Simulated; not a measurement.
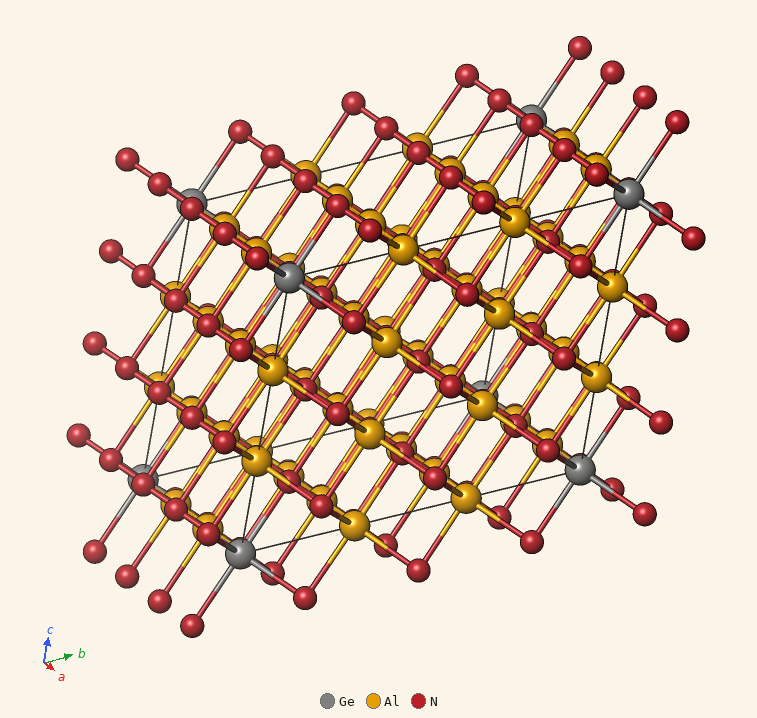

This ball-and-stick model is shown slightly off an axis. The box is the simulation cell; atoms on or close to its faces, edges and corners are drawn wherever they repeat. Some atoms of the next cells are drawn as well.

Connected in the drawing: Al–N up to 2.48 Å, Ge–N up to 2.48 Å (cut-off distances).

The composition is Al₂₆GeN₂₇.

Question: Describe the environment of the Ge atoms.

Answer: Each Ge has six N in an octahedral arrangement.

Question: What surrounds each Al atom?

Answer: Six N in an octahedral arrangement.

Question: Does the bonding give isolated units, chains, sheets or a framework?

Answer: The bonds build a three-dimensional framework.

Its origin is an entry, possibly a prediction, of the Crystallography Open Database, repeated into a supercell with a point defect put in. The atoms were relaxed in a fixed cell with DFT, PBE, plane-wave PAW, scalar-relativistic.

At this level of theory the cell isn't at rest (compressed, at 35 GPa), so its distances can differ from those at equilibrium, the more so the softer the solid.

The run behind this (54 atoms in its input) took 2.2 min (wall time) on one thread of Arm Neoverse V1. Command: `dft run input.yaml --threads 1 --pin off --max-ram 3072MiB --backend cpu --events-out ev --progress --plain --runs-dir out`. The host was shared, and the program was a development build.
